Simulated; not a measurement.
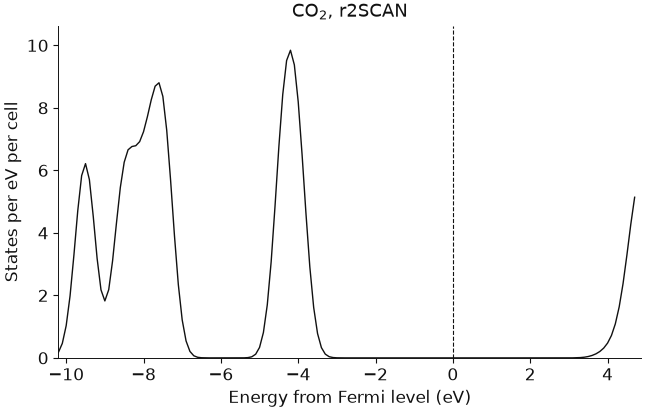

Density of states. Energies are counted from the Fermi level. The DOS curve is built from the levels of the k mesh with Gaussians 0.55 eV wide, which also blur the band edges; ripples of that width can come from the mesh.

Structure: CO2, space group Cmce, 6 atoms in the primitive cell; a = 3.56 Å, b = 3.56 Å, c = 6.59 Å, α = 90.00°, β = 90.00°, γ = 84.34°.

r2SCAN, all-electron LAPW, no spin polarisation, no spin-orbit coupling, 8×8×4 k mesh.

Q: Metal or insulator, going by the density of states?

A: There is a gap; over the k points computed it is 7.25 eV (indirect; the smallest direct gap on the k mesh is 7.82 eV).

LDA, GGA and most meta-GGA functionals understate gaps. The cell comes from a database of computed structures, and whether it is the stable form of this composition wasn't checked.

The r2SCAN band structure behind this (6 atoms in its input) took 37 s of wall time on 4 threads of Intel Xeon 6975P-C (Granite Rapids), with a peak memory of 2.8 GiB. The host was shared, so the time is rough. The program was a development build.
